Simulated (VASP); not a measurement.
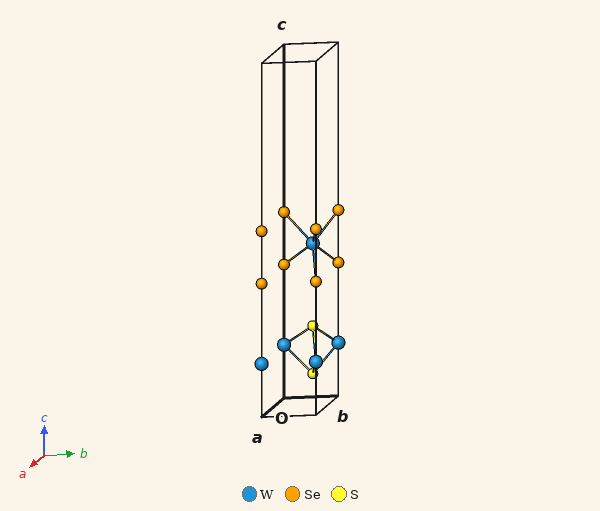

For WSeS, a cell listed in the Materials Project, as set up for an electronic-structure calculation: one unit cell is drawn above. Symmetry computed with spglib at a tolerance of 0.002 Å; standard conventional cell.

```xyz
6
Lattice="3.2478 0.0000 0.0000 -1.6239 2.8127 0.0000 0.0000 0.0000 22.7734" Properties=species:S:1:pos:R:3 pbc="T T T"
W     0.0000    1.8751   10.2781
W     0.0000    0.0000    3.4285
Se    0.0000    0.0000    8.5902
Se    0.0000    0.0000   11.9647
S     0.0000    1.8751    4.9669
S     0.0000    1.8751    1.8912
```

What is its point group?

3m (C3v), order 6, trigonal system: one threefold axis, three mirror planes.

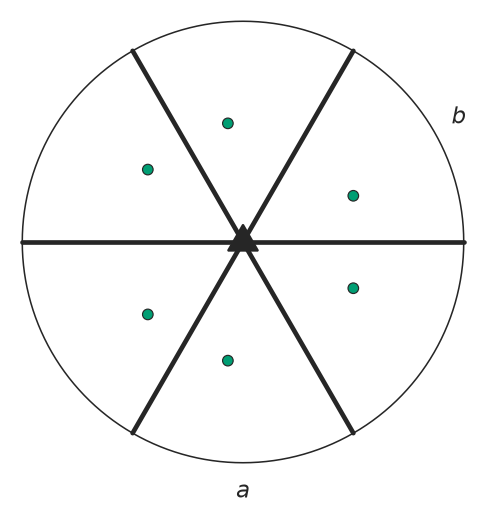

Stereographic projection: filled dots lie in the upper hemisphere, open rings in the lower; heavy lines are mirror planes (a heavy rim: a mirror in the plane of the page); lens, triangle, square and hexagon are 2-, 3-, 4- and 6-fold axes, a lens in an open square is −4, a triangle in an open hexagon −6; thin dashed diameters join the ends of axes that lie in the page; a small open circle marks inversion. The poles are one general form. The c axis points at the viewer.

What does this class allow?

Class 3m is not centrosymmetric; polar, so pyroelectricity and piezoelectricity are allowed; it is not chiral. Its Laue class is -3m.

Run time: the PBE single point behind this (6 atoms in its input) took 8.5 min of wall time on one MPI rank of AMD EPYC 7571. Launch command: `mpirun -np 1 vasp_std > vasp.out`. The host was shared with other jobs.
